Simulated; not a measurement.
# Geometry relaxation, with input and output: Li3Bi

Li3Bi (Fm-3m, 4 atoms in the cell), computed with DFT, r2SCAN, PAW with the program's default frozen-core files, scalar-relativistic, no spin polarisation.

The structure derives from a Materials Project entry. It belongs to a series of runs on one base structure; here: reactant 2 relaxed, PAW files.

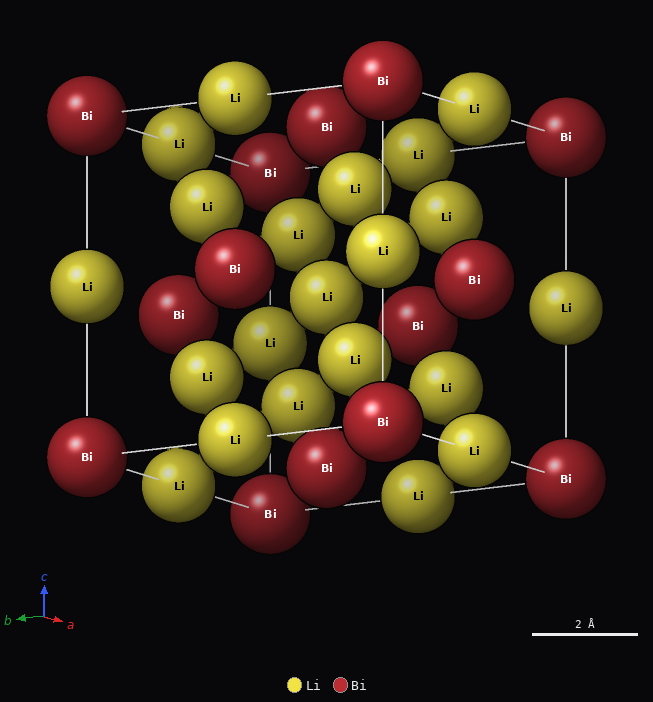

The structure as given in the input (spheres-only view of the cell 4 times as large as that of the calculation, set on its symmetry axes, seen at an oblique angle).

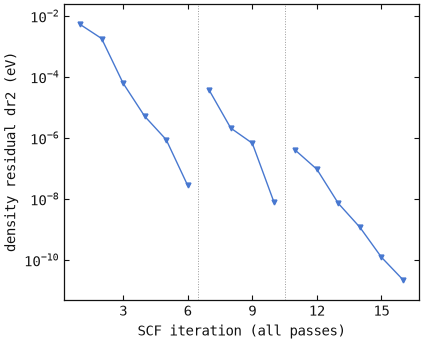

Convergence of the self-consistent field: density residual dr2 against the SCF iteration. The dotted lines part the SCF passes of the relaxation: geometry steps, rejected trials and re-solves on a re-selected basis. The passes take 6, 4 and 6 iterations.

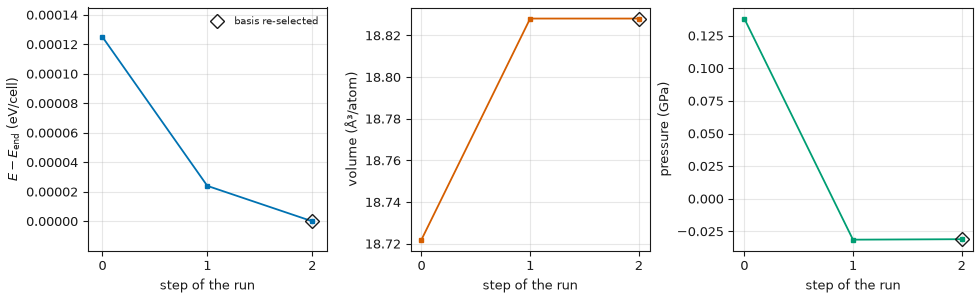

Progress of the relaxation, step by step (the first geometry is step 0 here and step 1 in the log). The energy falls by 0.1 meV per cell of the calculation in 1 geometry step. All forces vanish by symmetry, so only the cell relaxes. Pressure: 0.14 GPa at the start and −0.03 GPa at the end. The atoms keep their places relative to the cell (all moves are under 0.005 Å). The volume changes by +0.6 %, with a = b = c 6.691 → 6.704 Å (+0.2 %). Among the contacts that change: Li2–Bi4 3.345 → 3.352 Å, Li1–Bi4 2.897 → 2.903 Å, Li1–Li2 2.897 → 2.903 Å. The space group stays Fm-3m (No. 225). A last SCF at the same geometry on a re-selected plane-wave basis shifts the energy by next to nothing (0.0 meV per cell of the calculation). (Atoms are counted from 1 in the order of the input.)

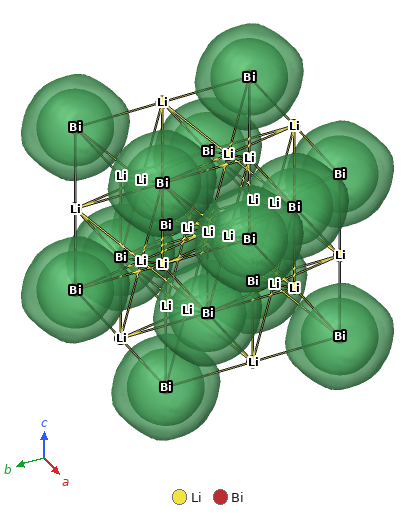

Isosurface of the electron localisation function at 0.55 (green), seen at an oblique angle. Only the valence region is drawn (cores and ρ < 0.01 e/Å³ removed). Sticks mark near contacts. The outline is the cell set on symmetry axes. Profiles from the grid: Li–Li (2.90 Å): the ELF is about 0.10 at the midpoint. Li–Bi (2.90 Å): the ELF is about 0.60 at the midpoint. The plotted fields are those of the smooth pseudo-waves, so they aren't physical inside the PAW spheres.

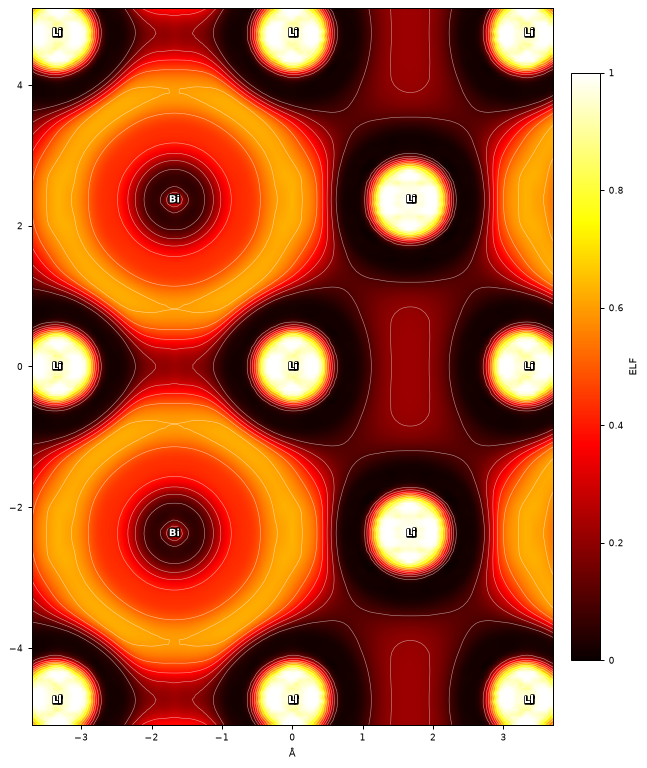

ELF on the (011) plane of the conventional cell. Atoms in the plane: Li and Bi. Li–Li (2.90 Å): the ELF is about 0.10 at the midpoint. Li–Bi (2.90 Å): the ELF is about 0.60 at the midpoint. Li–Bi (3.35 Å): the ELF is about 0.65 at the midpoint, which marks ionic bonding with no shared pair. The strong features right at Li lie inside the PAW spheres (semicore, d or f shells) and say nothing about bonding.

The input and output of the run follow.

## The input
```yaml
crystal:
  lattice:
    - [0.0, 3.3454961995, 3.3454961995]
    - [3.3454961995, 0.0, 3.3454961995]
    - [3.3454961995, 3.3454961995, 0.0]
  atoms:
    - { symbol: Li, position: [0.75, 0.75, 0.75] }
    - { symbol: Li, position: [0.5, 0.5, 0.5] }
    - { symbol: Li, position: [0.25, 0.25, 0.25] }
    - { symbol: Bi, position: [0.0, 0.0, 0.0] }
kpoints:
  mp_grid: { grid: [6, 6, 6] }
scf:
  occupations: { method: fermi_dirac, width: 0.02 }
hamiltonian:
  xc: r2scan
  pseudopotentials: { kind: paw }
output:
  forces: true
  stress: true
  eigenvalues: true
  write_density: true
  write_potential: true
  elf: true
  volumetric_format: npy
relax:
  f_tol: 0.005
  max_steps: 50
  cell: {}
```

Run as:
```bash
dft run input.yaml --threads 2 --pin off --max-ram 5120MiB --backend cpu --events-out ev --progress --plain --runs-dir out
```

## Output
```
Engine: dft, x86_64-unknown-linux-gnu
Pseudopotentials: kind: paw
Pseudopotential: Li, paw, valence charge 3, recommended cutoff 500 eV (meta_gga), Li.paw
Pseudopotential: Bi, paw, valence charge 15, recommended cutoff 500 eV (meta_gga), Bi.paw
Functional definition: r2SCAN
  parameter k0 = 0.174
  parameter k1 = 0.065
  parameter a1 = 4.9479
  exchange = r2scan_x(k0 = k0, k1 = k1, a1 = a1)
  correlation = r2scan_c
Crystal: 4 atoms, lattice volume = 74.888 Å³
Basis set: ecut = 500 eV, 1917 PW (Γ), exchange–correlation on 144×144×144 points (64 copies of the dense FFT grid, shifted against one another)
Bands: 16, of which v1, the nominal top of the filled ones, is band 12 counted from 1 (11 counted from 0)
Symmetry: 48 space group operations
Space group: Fm-3m (ITA 225), of the structure as read, at distance tolerance 4.2e-5 Å
k-points: 16 of 216
Non-local potential: Li, projectors of the file, l = 0: 3, l = 1: 2, l = 2: 1
Non-local potential: Bi, projectors of the file, l = 0: 2, l = 1: 2, l = 2: 2, l = 3: 2
PAW form: soft (Blöchl's): semilocal exchange-correlation on the pseudo side does not see the compensation charge
PAW frozen core: Bi, regenerated for the run's functional (the file was generated under x = pbe(κ = 0.804, μ = 0.2195149727645171), c = pbe(β = 0.06672455060314922))
PAW one-centre angular grid: Li, 302 points (default); XC on 327 of its mesh's 2665 points in the sphere
PAW one-centre angular grid: Bi, 590 points (default); XC on 160 Gauss nodes
Initial density: superposition of atomic densities (neutral atoms: chi_scale 0, normalization atom), corrected by the library's trained network
Initial wavefunctions: pseudopotential atomic-orbital guess
Functional: x = r2scan, c = r2scan; τ floored in thin density (d = 2e-4 eV/Å³)
SCF iter   1: F=—  HF=-13028.885517 eV  |F-HF|=—  |Δ(HF+E_count)|=         —  Δρ=2.96e-3  dr2=5.23e-3  dr2_τ=3.81e-3  ethr=1.77e-3  ⟨swp⟩=6.2  Hψ=1294  notcnv=0
preconditioner: auto → none  [insulator: Δε(μ)=0.628 eV  Ē_g=8.261 eV  σ=0.020 eV  W_gap=1.00  n_scr=14 (ndim 8)  ℏωp=12.1 eV  f_vac=0.000  D(μ)=0.00/eV (n_scr^D=0)  ε∞_Penn≈3.2]
SCF iter   2: F=—  HF=-13028.947827 eV  |F-HF|=—  |Δ(HF+E_count)|=   6.23e-2  Δρ=1.51e-3  dr2=1.80e-3  dr2_τ=4.63e-5  ethr=2.18e-5  ⟨swp⟩=3.2  Hψ=712  notcnv=0
SCF iter   3: F=—  HF=-13028.949977 eV  |F-HF|=—  |Δ(HF+E_count)|=   2.15e-3  Δρ=4.42e-4  dr2=6.15e-5  dr2_τ=8.46e-6  ethr=7.50e-6  ⟨swp⟩=3.1  Hψ=519  notcnv=0
SCF iter   4: F=—  HF=-13028.950067 eV  |F-HF|=—  |Δ(HF+E_count)|=   8.94e-5  Δρ=1.01e-4  dr2=5.09e-6  dr2_τ=2.17e-7  ethr=2.56e-7  ⟨swp⟩=2.0  Hψ=320  notcnv=0
SCF iter   5: F=—  HF=-13028.950069 eV  |F-HF|=—  |Δ(HF+E_count)|=   2.65e-6  Δρ=2.15e-5  dr2=8.69e-7  dr2_τ=7.61e-9  ethr=2.12e-8  ⟨swp⟩=2.0  Hψ=320  notcnv=0
SCF iter   6: F=-13028.950069 eV  HF=-13028.950069 eV  |F-HF|=1.35e-8  |Δ(HF+E_count)|=   4.53e-8  Δρ=4.63e-6  dr2=2.73e-8  dr2_τ=3.50e-10  ethr=4.17e-10  ⟨swp⟩=8.3  Hψ=1875  notcnv=0
SCF 1 converged in 6 iterations: F = -13028.950069 eV  dr2 = 2.73e-8
  greatest PAW one-centre occupation: 0.999 electrons in one spin orbital (limit 2), on the Li atom at site 2 (counted from 0), in its partial waves of l = 0
relax step   1: F+E_penalty+E_count = -13028.95006938 eV  Δ(F+E_penalty+E_count) = +0.000e0 eV  max|allowed force component| = 1.388e-17 eV/Å  Δτ_max = 0.0000 Å  P = +0.138 GPa  Ω = 74.888 Å³  (6 SCF iters, dr2 threshold 1.00e-7 eV, accepted)
Crystal: 4 atoms, lattice volume = 75.313 Å³
Initial density: handed on by an earlier stage of this run
Initial wavefunctions: those handed on with the density
iter 1 solved again at ethr=3.29e-8 eV; its pass at ethr=3.10e-3 eV (dr2=7.90e-6 eV) is discarded
SCF iter   1: F=—  HF=-13028.949835 eV  |F-HF|=—  |Δ(HF+E_count)|=         —  Δρ=1.39e-4  dr2=3.61e-5  dr2_τ=2.04e-4  ethr=3.29e-8  ⟨swp⟩=3.0  Hψ=1681  notcnv=0
eigensolver tolerance schedule calibrated: the retry pair's looser diagonalisation under-reported the residual by θ = 0.78 (0.16/decade); ethr = c·dr2/N_el runs at the constant in force after the calibration composes with the one it found (an armed cap, an earlier calibration), c = 4.1e-2
preconditioner: auto → none  [insulator: Δε(μ)=0.776 eV  Ē_g=8.231 eV  σ=0.020 eV  W_gap=1.00  n_scr=14 (ndim 8)  ℏωp=12.1 eV  f_vac=0.000  D(μ)=0.00/eV (n_scr^D=0)  ε∞_Penn≈3.2]
SCF iter   2: F=—  HF=-13028.950167 eV  |F-HF|=—  |Δ(HF+E_count)|=   3.32e-4  Δρ=7.16e-5  dr2=2.08e-6  dr2_τ=1.20e-7  ethr=3.29e-8  ⟨swp⟩=2.8  Hψ=463  notcnv=0
SCF iter   3: F=—  HF=-13028.950169 eV  |F-HF|=—  |Δ(HF+E_count)|=   1.89e-6  Δρ=3.81e-5  dr2=6.64e-7  dr2_τ=3.32e-8  ethr=3.51e-9  ⟨swp⟩=2.2  Hψ=339  notcnv=0
SCF iter   4: F=-13028.950170 eV  HF=-13028.950170 eV  |F-HF|=1.78e-9  |Δ(HF+E_count)|=   9.17e-7  Δρ=2.84e-6  dr2=8.02e-9  dr2_τ=3.81e-10  ethr=8.06e-11  ⟨swp⟩=8.0  Hψ=1825  notcnv=0
SCF 2 converged in 4 iterations: F = -13028.950170 eV  dr2 = 8.02e-9
relax step   2: F+E_penalty+E_count = -13028.95016981 eV  Δ(F+E_penalty+E_count) = -1.004e-4 eV  max|allowed force component| = 5.782e-17 eV/Å  Δτ_max = 0.0000 Å  P = -0.031 GPa  Ω = 75.313 Å³  energy of the carried Pulay correction = -3.989e-5 eV  (4 SCF iters, dr2 threshold 4.77e-8 eV, accepted)
Initial wavefunctions: pseudopotential atomic-orbital guess (no wavefunctions were taken with the density)
iter 1 solved again at ethr=2.12e-7 eV; its pass at ethr=3.10e-3 eV (dr2=5.08e-5 eV) is discarded
SCF iter   1: F=—  HF=-13028.949798 eV  |F-HF|=—  |Δ(HF+E_count)|=         —  Δρ=1.66e-4  dr2=3.91e-7  dr2_τ=7.07e-9  ethr=2.12e-7  ⟨swp⟩=3.0  Hψ=1961  notcnv=0
preconditioner: auto → none  [insulator: Δε(μ)=0.767 eV  Ē_g=8.231 eV  σ=0.020 eV  W_gap=1.00  n_scr=14 (ndim 8)  ℏωp=12.1 eV  f_vac=0.000  D(μ)=0.00/eV (n_scr^D=0)  ε∞_Penn≈3.2]
SCF iter   2: F=—  HF=-13028.950088 eV  |F-HF|=—  |Δ(HF+E_count)|=   2.90e-4  Δρ=8.28e-5  dr2=9.29e-8  dr2_τ=1.51e-6  ethr=1.63e-9  ⟨swp⟩=2.0  Hψ=448  notcnv=0
SCF iter   3: F=—  HF=-13028.950193 eV  |F-HF|=—  |Δ(HF+E_count)|=   1.06e-4  Δρ=7.81e-6  dr2=7.02e-9  dr2_τ=1.20e-8  ethr=3.87e-10  ⟨swp⟩=2.0  Hψ=448  notcnv=0
SCF iter   4: F=—  HF=-13028.950194 eV  |F-HF|=—  |Δ(HF+E_count)|=   8.52e-7  Δρ=2.08e-6  dr2=1.16e-9  dr2_τ=5.59e-10  ethr=2.93e-11  ⟨swp⟩=2.0  Hψ=448  notcnv=0
SCF iter   5: F=—  HF=-13028.950194 eV  |F-HF|=—  |Δ(HF+E_count)|=   4.38e-8  Δρ=7.19e-7  dr2=1.21e-10  dr2_τ=6.69e-11  ethr=4.84e-12  ⟨swp⟩=2.0  Hψ=448  notcnv=0
SCF iter   6: F=-13028.950194 eV  HF=-13028.950194 eV  |F-HF|=4.07e-10  |Δ(HF+E_count)|=   6.04e-9  Δρ=2.18e-7  dr2=2.21e-11  dr2_τ=4.07e-12  ethr=1.00e-12  ⟨swp⟩=7.0  Hψ=1172  notcnv=0
SCF 3 converged in 6 iterations: F = -13028.950194 eV  dr2 = 2.21e-11
relax step   3: F+E_penalty+E_count = -13028.95019431 eV  Δ(F+E_penalty+E_count) = -2.451e-5 eV  max|allowed force component| = 2.544e-17 eV/Å  Δτ_max = 0.0000 Å  P = -0.031 GPa  Ω = 75.313 Å³  stress off target by 3.10e-2 GPa  SCF on the basis re-selected at this cell (its energy is not comparable with the rows above)  (6 SCF iters)
basis re-selected at this cell: Δ(F+E_penalty+E_count) = -2.451e-5 eV, ΔP = +0.000 GPa vs the last step (what re-selecting the basis moved, of the pressure what is left beyond the Pulay correction that the steps carried, after the strain that the cell walked since its last selection, with what the two solves' SCF thresholds leave and, on support functions, any second-order correction that the steps lacked; it is no measure of the basis error at this ecutwfc). This SCF's stress stands 3.10e-2 GPa from its target on what of the cell is left free (relax.cell.stress_tol is 5.00e-2 GPa) and its largest allowed force component is 2.54e-17 eV/Å (relax.f_tol is 5.00e-3 eV/Å): within both
SCF converged after 6 iterations
Free energy (F): -13028.950194 eV
Harris-Foulkes:  -13028.950194 eV  (|F-HF|=4.07e-10)
Internal energy: -13028.950194 eV  (E = F + TS)
E sigma→0 (E₀):  -13028.950194 eV
Fermi energy:    6.309101 eV
--- Per-component energies (eV) ---
  E_band       = -404.953882
  E_kinetic    = 369.309918
  E_local      = -2054.049641  (includes V_loc(G=0)·N_el)
  E_nonlocal   = 458.734852
  E_hartree    = 676.681496
  E_xc         = -171.449191
  E_vxc        = -200.387225  (∫ρ·V_xc dr)
  E_paw        = -10755.701868  (= ΣΔE_a)
  E_vpaw       = -345.469291  (= ΣTr[D̂ρ^β])
  E_aug_tail   = -0.000549  (compensation charges beyond the density's cutoff)
  E_vtau       = 13.544958  (kinetic-family band-sum trace: ∫τ·v_τ [+ j·A + Jᵃ·Aᵃ] dr)
  E_ewald      = -1553.350757
  E_core_change = 0.875547  (= ΣΔE_core)
  E_smearing   = -0.000000  (= −TS)
  E_closure    = -0.000000  (closes the sum)
  Σ components = -13028.950194   (vs F -13028.950194, Δ=0.00e0)
--- Forces (eV/Å), atoms counted from 1 ---
  atom   1  Li     0.00000000     0.00000000    -0.00000000
  atom   2  Li     0.00000000    -0.00000000     0.00000000
  atom   3  Li    -0.00000000    -0.00000000     0.00000000
  atom   4  Bi    -0.00000000     0.00000000     0.00000000
  max |Σ_I F_I| component: 9.25e-18 eV/Å
--- Stress (GPa, compression-positive) ---
       -0.030995      -0.000000      -0.000000
       -0.000000      -0.030995      -0.000000
       -0.000000      -0.000000      -0.030995
  P = ⅓ Tr σ = -0.0310 GPa (-0.310 kbar)
--- Band table (eV; the first three rows and the last of 16) ---
  k-point 0: bands = ["-42.8646", "-41.9651", "-41.9584", "-16.5074", "-16.5074", "-16.5074", "-16.4836", "-16.4836", "-5.1588", "5.9259", "5.9259", "5.9259", "7.4864", "9.3140", "9.3140", "9.3140"]
  k-point 1: bands = ["-42.8646", "-41.9647", "-41.9588", "-16.5061", "-16.5060", "-16.5060", "-16.4835", "-16.4835", "-5.0420", "4.2711", "5.6985", "5.6985", "8.0903", "9.5856", "9.5856", "10.5455"]
  k-point 2: bands = ["-42.8645", "-41.9635", "-41.9601", "-16.5037", "-16.5037", "-16.5037", "-16.4830", "-16.4830", "-4.7784", "2.5892", "5.3728", "5.3728", "8.0940", "8.8795", "8.8795", "11.6810"]
  k-point 15: bands = ["-42.8643", "-41.9624", "-41.9612", "-16.5047", "-16.4993", "-16.4965", "-16.4861", "-16.4806", "-4.4273", "2.6756", "3.3015", "3.4544", "7.8975", "10.2473", "10.7857", "12.6342"]
--- Relaxed structure (2 steps of the walk, 2 accepted, 1 SCFs on fresh bases) ---
  F+E_penalty+E_count = -13028.95019431 eV   max|allowed force component| = 2.544e-17 eV/Å   (the final SCF, on the basis selected at the relaxed cell)
  cell:  # Å, volume = 75.3125 Å³
    - [-1.9426105875414434e-34, 3.351807194778439, 3.351807194778439]
    - [3.351807194778439, -2.133687038775028e-34, 3.351807194778439]
    - [3.351807194778439, 3.351807194778439, -6.369215041119488e-36]
  atoms:
    - { symbol: Li, position: [0.75, 0.75, 0.75] }
    - { symbol: Li, position: [0.5, 0.5, 0.5] }
    - { symbol: Li, position: [0.25, 0.25, 0.25] }
    - { symbol: Bi, position: [2.0898325738871454e-34, -2.233752177253835e-34, -5.90670038817457e-35] }
```

## File rho_z.tsv
```
# z_ang	rho[e/angstrom^3]
# format = dft-planar-average/11
# lattice	-0.000000000	3.351807195	3.351807195
# lattice	3.351807195	-0.000000000	3.351807195
# lattice	3.351807195	3.351807195	-0.000000000
# sites	4
# site	3	5.027710792	5.027710792	5.027710792
# site	3	3.351807195	3.351807195	3.351807195
# site	3	1.675903597	1.675903597	1.675903597
# site	83	-0.000000000	0.000000000	-0.000000000
0.000000	6.445897e-1
0.131671	6.297607e-1
0.263343	5.876221e-1
0.395014	5.248072e-1
0.526686	4.528145e-1
0.658357	3.882966e-1
0.790029	3.462430e-1
0.921700	3.298553e-1
1.053371	3.265655e-1
1.185043	3.134621e-1
1.316714	2.749253e-1
1.448386	2.163302e-1
1.580057	1.567626e-1
1.711728	1.164570e-1
1.843400	1.088357e-1
1.975071	1.334799e-1
2.106743	1.762149e-1
2.238414	2.156006e-1
2.370086	2.315423e-1
2.501757	2.156006e-1
2.633428	1.762149e-1
2.765100	1.334799e-1
2.896771	1.088357e-1
3.028443	1.164570e-1
3.160114	1.567626e-1
3.291786	2.163302e-1
3.423457	2.749253e-1
3.555128	3.134621e-1
3.686800	3.265655e-1
3.818471	3.298553e-1
3.950143	3.462430e-1
4.081814	3.882966e-1
4.213486	4.528145e-1
4.345157	5.248072e-1
4.476828	5.876221e-1
4.608500	6.297607e-1
```

## Trajectory as extended XYZ (Å, eV, eV/Å), 3 frames, from step=1 to step=3
```
4
Lattice="0.0000 3.3455 3.3455 3.3455 0.0000 3.3455 3.3455 3.3455 0.0000" Properties=species:S:1:pos:R:3:forces:R:3 step=1 energy=-13028.95007 pressure_GPa=0.14
Li    5.0182    5.0182    5.0182    0.0000   0.0000   0.0000
Li    3.3455    3.3455    3.3455    0.0000   0.0000   0.0000
Li    1.6727    1.6727    1.6727    0.0000   0.0000   0.0000
Bi    0.0000    0.0000    0.0000    0.0000   0.0000   0.0000
4
Lattice="0.0000 3.3518 3.3518 3.3518 0.0000 3.3518 3.3518 3.3518 0.0000" Properties=species:S:1:pos:R:3:forces:R:3 step=2 energy=-13028.95017 pressure_GPa=-0.03
Li    5.0277    5.0277    5.0277    0.0000   0.0000   0.0000
Li    3.3518    3.3518    3.3518    0.0000   0.0000   0.0000
Li    1.6759    1.6759    1.6759    0.0000   0.0000   0.0000
Bi    0.0000    0.0000    0.0000    0.0000   0.0000   0.0000
4
Lattice="0.0000 3.3518 3.3518 3.3518 0.0000 3.3518 3.3518 3.3518 0.0000" Properties=species:S:1:pos:R:3:forces:R:3 step=3 energy=-13028.95019 pressure_GPa=-0.03
Li    5.0277    5.0277    5.0277    0.0000   0.0000   0.0000
Li    3.3518    3.3518    3.3518    0.0000   0.0000   0.0000
Li    1.6759    1.6759    1.6759    0.0000   0.0000   0.0000
Bi    0.0000    0.0000    0.0000    0.0000   0.0000   0.0000
```

## Summary

```json
{"quantity": "outcome", "value": "converged"}
{"quantity": "space group (tolerance 0.01 Å)", "value": "Fm-3m (225)"}
{"quantity": "electrons treated", "value": "24"}
{"quantity": "free energy", "value": "−13028.9502 eV"}
{"quantity": "Fermi energy", "value": "6.309 eV"}
{"quantity": "gap on the k-point mesh", "value": "0.77 eV"}
{"quantity": "pressure", "value": "−0.03 GPa"}
{"quantity": "final volume", "value": "75.31 Å³"}
{"quantity": "largest force (length of the vector) at the end", "value": "under 0.001 eV/Å"}
{"quantity": "final cell", "value": "a = 4.740 Å, b = 4.740 Å, c = 4.740 Å, α = 60.00°, β = 60.00°, γ = 60.00°"}
{"quantity": "hardware", "value": "2 threads of AMD EPYC (Zen 5), 16 GiB of memory available, shared host"}
{"quantity": "wall time", "value": "2.4 s (CPU time 4.5 s)"}
{"quantity": "peak memory", "value": "0.61 GiB"}
```

## Remarks

Spin–orbit coupling is left out, which matters for Bi.
